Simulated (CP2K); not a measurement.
# KCl: 6 runs along one coordinate

System: KCl (Pm-3m, 2 atoms in the cell).
Method: Kohn-Sham DFT of a periodic cell, PBE, GTH-PBE with UZH-TZVP basis, no spin polarisation (CP2K 2026.2).

The 6 runs differ only in the geometry, by an even scaling of the cell at fixed fractional positions. The structure derives from a Materials Project entry.

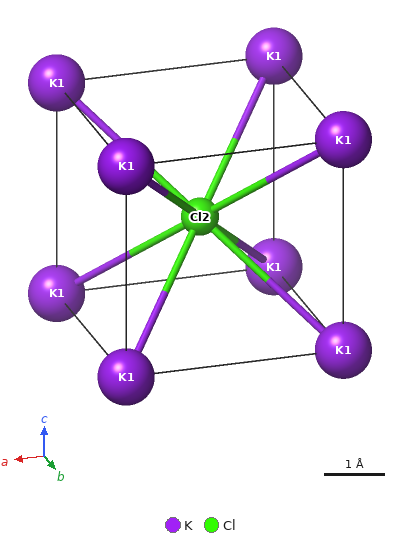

Figure 1. The structure of run 4 (ball-and-stick view of the cell of the calculation, seen at an oblique angle; atoms are numbered from 1 in the order of the input).

## Input of run 4
```
&GLOBAL
  PROJECT kcl_eos
  RUN_TYPE ENERGY_FORCE
  PRINT_LEVEL LOW
&END GLOBAL
&FORCE_EVAL
  METHOD QS
  STRESS_TENSOR ANALYTICAL
  &DFT
    BASIS_SET_FILE_NAME BASIS_MOLOPT_UZH
    POTENTIAL_FILE_NAME POTENTIAL_UZH
    WFN_RESTART_FILE_NAME previous-RESTART.kp
    &MGRID
      CUTOFF 450
      REL_CUTOFF 60
      NGRIDS 4
    &END MGRID
    &QS
      METHOD GPW
      EPS_DEFAULT 1.0E-10
    &END QS
    &KPOINTS
      SCHEME MONKHORST-PACK 7 7 7
      GAMMA_CENTERED T
      SYMMETRY T
      SYMMETRY_BACKEND SPGLIB
    &END KPOINTS
    &SCF
      SCF_GUESS RESTART
      EPS_SCF 1.0E-6
      MAX_SCF 100
      ADDED_MOS 10
      CHOLESKY OFF
      EPS_EIGVAL 1.0E-7
      &DIAGONALIZATION ON
        ALGORITHM STANDARD
      &END DIAGONALIZATION
      &MIXING ON
        METHOD BROYDEN_MIXING
        ALPHA 0.4
        BETA 1.5
        NBUFFER 8
      &END MIXING
      &SMEAR ON
        METHOD FERMI_DIRAC
        ELECTRONIC_TEMPERATURE [K] 580.226
      &END SMEAR
    &END SCF
    &XC
      &XC_FUNCTIONAL
        &GGA_X_PBE
        &END GGA_X_PBE
        &GGA_C_PBE
        &END GGA_C_PBE
      &END XC_FUNCTIONAL
    &END XC
    &PRINT
      &KPOINTS ON
      &END KPOINTS
      &MULLIKEN ON
      &END MULLIKEN
      &MO ON
        ENERGIES T
        OCCUPATION_NUMBERS T
        &EACH
          QS_SCF 0
        &END EACH
        ADD_LAST NUMERIC
      &END MO
    &END PRINT
  &END DFT
  &SUBSYS
    &CELL
      ABC 3.8646218801 3.8646218801 3.8646218801
      ALPHA_BETA_GAMMA 90.0000000000 90.0000000000 90.0000000000
      PERIODIC XYZ
    &END CELL
    &COORD
      SCALED
      K   0.0000000000 0.0000000000 0.0000000000
      Cl  0.5000000000 0.5000000000 0.5000000000
    &END COORD
    &KIND K
      BASIS_SET TZVP-MOLOPT-PBE-GTH-q9
      POTENTIAL GTH-PBE-q9
    &END KIND
    &KIND Cl
      BASIS_SET TZVP-MOLOPT-PBE-GTH-q7
      POTENTIAL GTH-PBE-q7
    &END KIND
    &PRINT
      &ATOMIC_COORDINATES ON
      &END ATOMIC_COORDINATES
      &CELL ON
      &END CELL
      &SYMMETRY ON
      &END SYMMETRY
    &END PRINT
  &END SUBSYS
  &PRINT
    &FORCES ON
    &END FORCES
    &STRESS_TENSOR ON
    &END STRESS_TENSOR
  &END PRINT
&END FORCE_EVAL
```

Command:
```bash
OMP_NUM_THREADS=1 cp2k.psmp -i kcl_eos.inp -o kcl_eos.out
```

Lattice vectors (Å) and fractional positions of run 4:
```
   3.864622    0.000000    0.000000
   0.000000    3.864622    0.000000
   0.000000    0.000000    3.864622
K   0.000000  0.000000  0.000000
Cl  0.500000  0.500000  0.500000
```

Run 3 differs from it as follows:
```diff
-      ABC 3.8646218801 3.8646218801 3.8646218801
+      ABC 3.8134288075 3.8134288075 3.8134288075
```

## Results, with one run withheld

| run | volume per atom (Å³) | free energy per atom, from the lowest run given (meV) | pressure (GPa) | gap on the mesh (eV) |
| --- | --- | --- | --- | --- |
| 1 | 26.596 | 5.59 | 1.31 | 5.07 |
| 2 | 27.162 | 1.86 | 0.81 | 4.97 |
| 3 | 27.728 | ? | ? | ? |
| 4 | 28.860 | 0.00 | −0.39 | 4.71 |
| 5 | 29.426 | 1.95 | −0.71 | 4.63 |
| 6 | 29.991 | 4.96 | −0.99 | 4.56 |

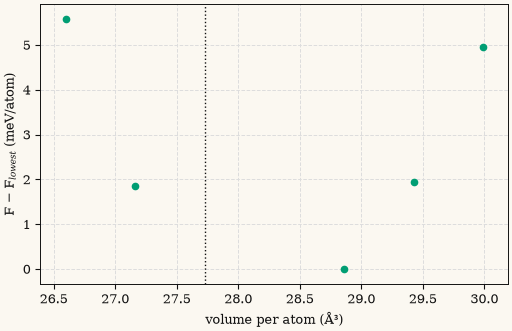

Figure 2. Free energy per atom of the runs given; the dotted line marks run 3.

What should run 3 give?

A cubic polynomial in V^(−2/3) (the Birch–Murnaghan form), fitted to the 5 runs given, misses them by under 0.01 meV per atom. With x = V^(−2/3) − 0.10754 Å⁻², it reads F = −0.74368 − 187.47 x + 3.2284e+05 x² + 9.832e+05 x³ (meV per atom). At run 3 it gives −0.20 meV per atom, and the run itself gives −0.20. The slope of the fit gives a pressure −dF/dV of 0.36 GPa there, and the run prints 0.36 GPa. The fit has its minimum at 28.242 Å³ per atom, where V d²F/dV² gives 19 GPa: the bulk modulus at this level, since symmetry fixes the shape and the positions. The gap on the mesh goes, without turning, from 5.07 eV in run 1 to 4.56 eV in run 6; run 3 has 4.88 eV. These are gaps of this functional on this mesh, which can miss the band edges; they aren't the measured gap.

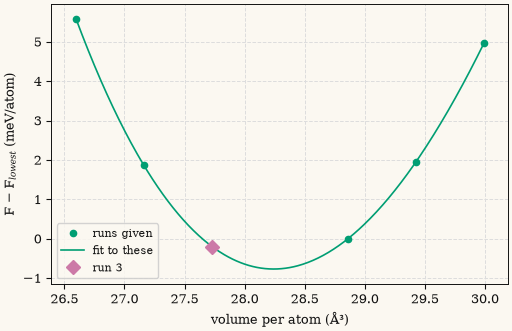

Figure 3. The fit and the withheld run.

## Some lines of the output (run 3)
```
[...]
 MO| Band gap:            0.357332 a.u.          9.723502 eV
 MO| Band gap:            0.312615 a.u.          8.506693 eV
 MO| Band gap:            0.258249 a.u.          7.027321 eV
 MO| Band gap:            0.234646 a.u.          6.385040 eV
 MO| Band gap:            0.319111 a.u.          8.683454 eV
 MO| Band gap:            0.278833 a.u.          7.587430 eV
 MO| Band gap:            0.257299 a.u.          7.001466 eV
 MO| Band gap:            0.297155 a.u.          8.085995 eV
 MO| Band gap:            0.282804 a.u.          7.695483 eV
 MO| Band gap:            0.283814 a.u.          7.722985 eV
 MO| Band gap:            0.332383 a.u.          9.044613 eV
 MO| Band gap:            0.283385 a.u.          7.711309 eV
 MO| Band gap:            0.259763 a.u.          7.068502 eV
 MO| Band gap:            0.270337 a.u.          7.356256 eV
```

Run times: 6 timed runs behind this (PBE single point; inputs of 2 atoms) took 15 to 22 s of wall time each (median 21 s), on one thread of Arm Neoverse V1. The hosts were shared, so the times are rough.
